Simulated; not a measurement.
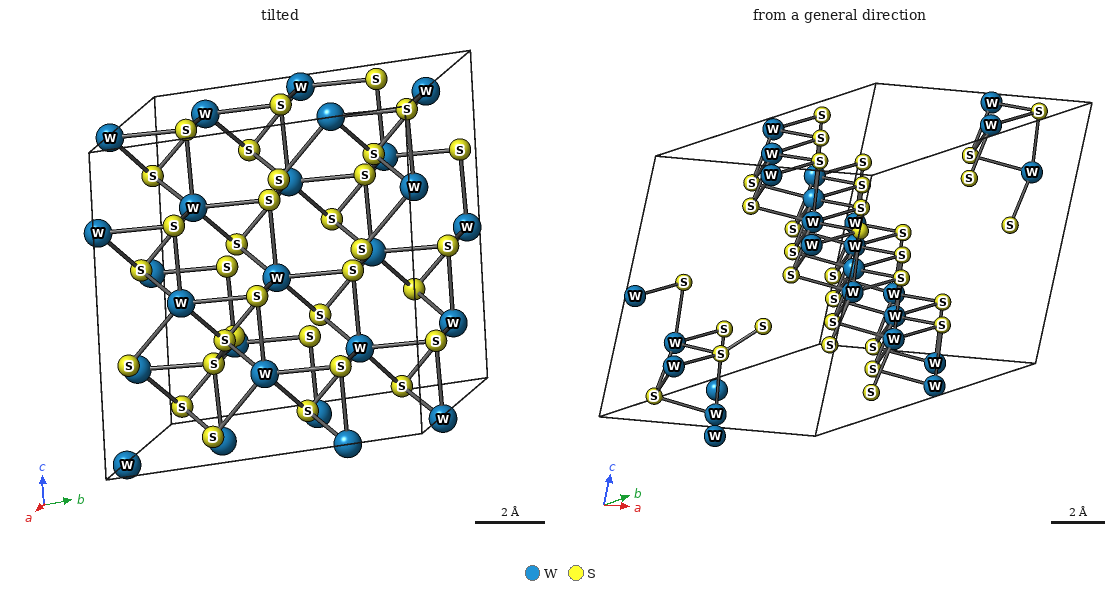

The figure gives a ball-and-stick picture of the atoms, viewed slightly off an axis and from a general direction. The parallelepiped is the supercell. The host is WS2, in a cell of 48 sites, and the cell is neutral.

Describe the defect.

Answer. An interstitial sulfur atom. It is bonded to one S at about 1.9 Å. Some metal-metal contacts may not be counted.

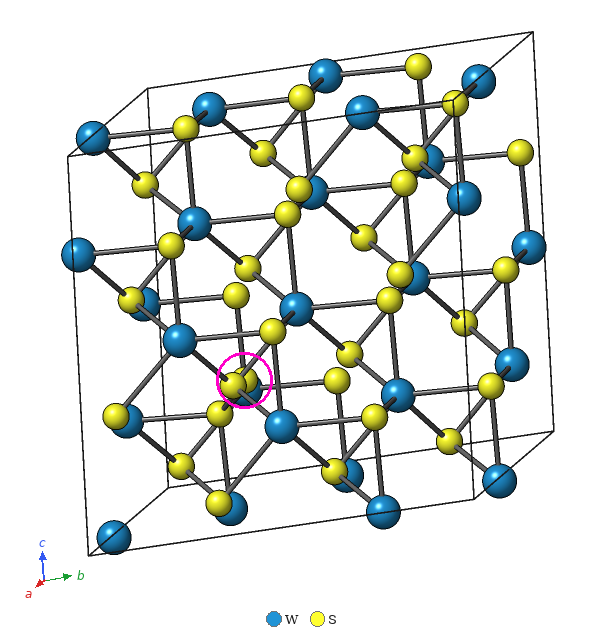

The same cell with a ring at the defect's site.

The atoms were relaxed in the host's cell with DFT PBE, scalar-relativistic, plane waves, PAW.

Cost: a run of the PBE relaxation behind this (49 atoms in its input) took 5.5 min on 4 threads of Arm Neoverse V2, with a peak memory of 3.7 GiB. The machine was shared, and the program was a development build.
